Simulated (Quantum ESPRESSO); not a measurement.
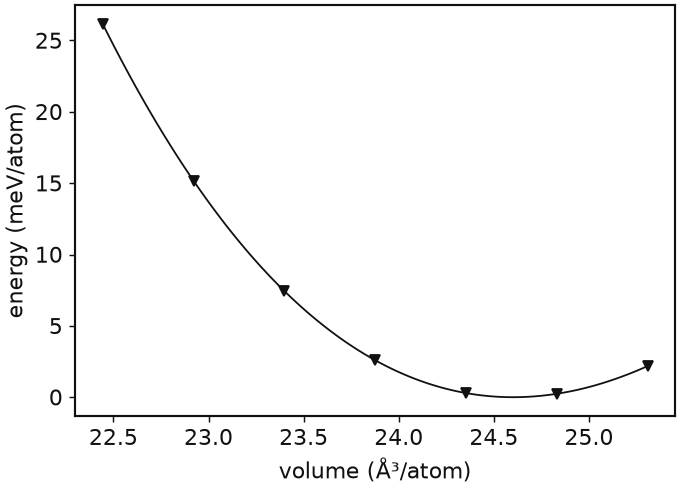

The figure shows the energy against volume for MgTl, space group Pm-3m (No. 221).

Structure:
```cif
data_structure
_symmetry_space_group_name_H-M 'P 1'
_symmetry_Int_Tables_number 1
_cell_length_a 3.6280
_cell_length_b 3.6280
_cell_length_c 3.6280
_cell_angle_alpha 90.000
_cell_angle_beta 90.000
_cell_angle_gamma 90.000
_cell_volume 47.75
loop_
_atom_site_label
_atom_site_type_symbol
_atom_site_fract_x
_atom_site_fract_y
_atom_site_fract_z
_atom_site_occupancy
Tl1 Tl 0.50000 0.50000 0.50000 1
Mg1 Mg 0.00000 0.00000 0.00000 1
```

Computed with Quantum ESPRESSO 7.5: plane-wave DFT, no spin polarisation; energies at scaled volumes of the given cell, shape and fractions fixed, counted from the fit's minimum, third-order Birch-Murnaghan fit. Level: PBE.

```csv
setting,value
k mesh,7×7×7
occupations,Fermi–Dirac
smearing width,0.05 eV
potentials,SSSP 1.3 efficiency PBE
wave cutoff,748.3 eV
density cutoff,5987 eV
```

This calculation gives: equilibrium volume 24.60 Å³/atom and bulk modulus 36.5 GPa.

Now Tl is replaced by Rh on all its sites, which gives MgRh in the same structure. The second calculation uses wave cutoff 816.342 eV and k mesh 9×9×9. Predict the effect.

The equilibrium volume falls from 24.60 to 15.17 Å³/atom (−38 %) and the bulk modulus rises from 36.5 to 116.8 GPa (+220 %).

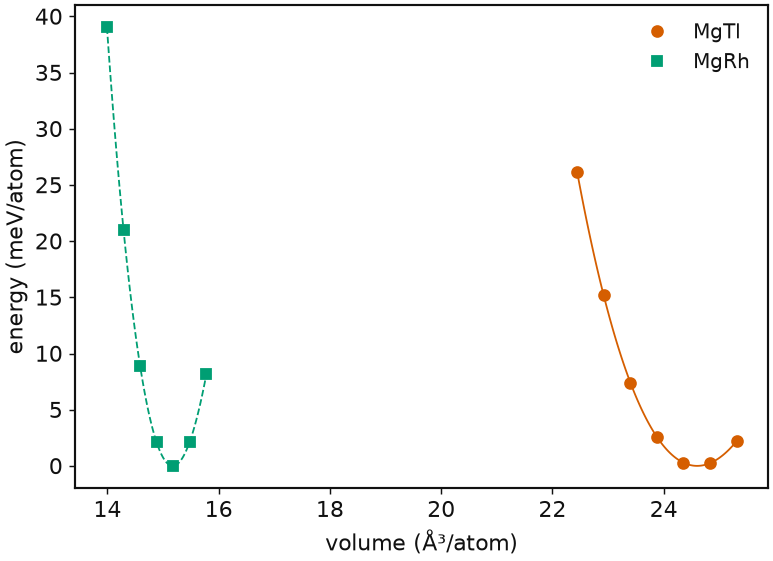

The two results together.

For MgTl, limits of the calculation: spin-orbit coupling left out, heavy elements.

V0 and the bulk modulus come from third-order Birch–Murnaghan fits.

Of two timed runs behind this (PBE equation of state; inputs of 2 atoms), the shorter took 84 s of wall time and the longer 1.9 min, on one thread of Arm Neoverse V1. Launch command: `OMP_NUM_THREADS=1 pw.x -in pw.in > pw.out`. The hosts were shared with other jobs.
